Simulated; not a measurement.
System: LaN (space group P4/nmm).

Calculation: plane-wave DFT, no spin polarisation; energies at scaled volumes of the given cell, shape and fractions fixed, counted from the fit's minimum, third-order Birch-Murnaghan fit. All runs: no spin polarisation.

| setting | value |
| --- | --- |
| k mesh | 6×6×7 |
| occupations | Fermi–Dirac |
| smearing width | 0.05 eV |
| potentials | built-in PAW |

Settings that differ: r2SCAN: density cutoff 2000 eV, wave cutoff 500 eV; LDA: density cutoff 1680 eV, wave cutoff 420 eV.

What does the calculation give for the pressure against volume, with one curve for each functional? The cases: r2SCAN; LDA.

The fitted equilibrium volumes, smallest first, are LDA 17.582, r2SCAN 18.515 Å³/atom. The fitted bulk moduli, smallest first, are r2SCAN 115.6, LDA 126.1 GPa. For r2SCAN, the pressure falls from 6.93 GPa at volume 17.55 Å³/atom to −6.72 GPa at 19.79 Å³/atom, and changes sign near 18.52 Å³/atom. For LDA, the pressure falls from 0.25 GPa at volume 17.55 Å³/atom to −11.67 GPa at 19.79 Å³/atom, and changes sign near 17.58 Å³/atom.

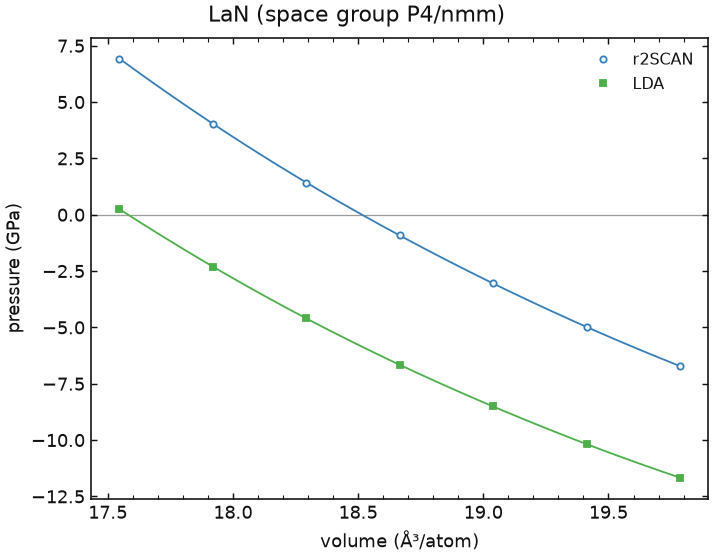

Caveats: the fit and the printed pressures may not fully agree, or the minimum may lie near the end of the range (LDA); state may lie high (r2SCAN); the atomic fractions, and in a volume scan the shape, are frozen while scaling, which makes layered, chain and framework solids too stiff.

Wall time of the runs with 4 atoms in the input: LDA single point (7 runs), 2.8 to 4.2 s each; r2SCAN single point (7 runs), 7 to 9 s each; LDA equation of state, 23 s; r2SCAN equation of state, 54 s. They ran on 2 threads of Arm Neoverse V1. The times give a sense of scale, and aren't a controlled comparison. The hosts were shared, and the program was a development build.
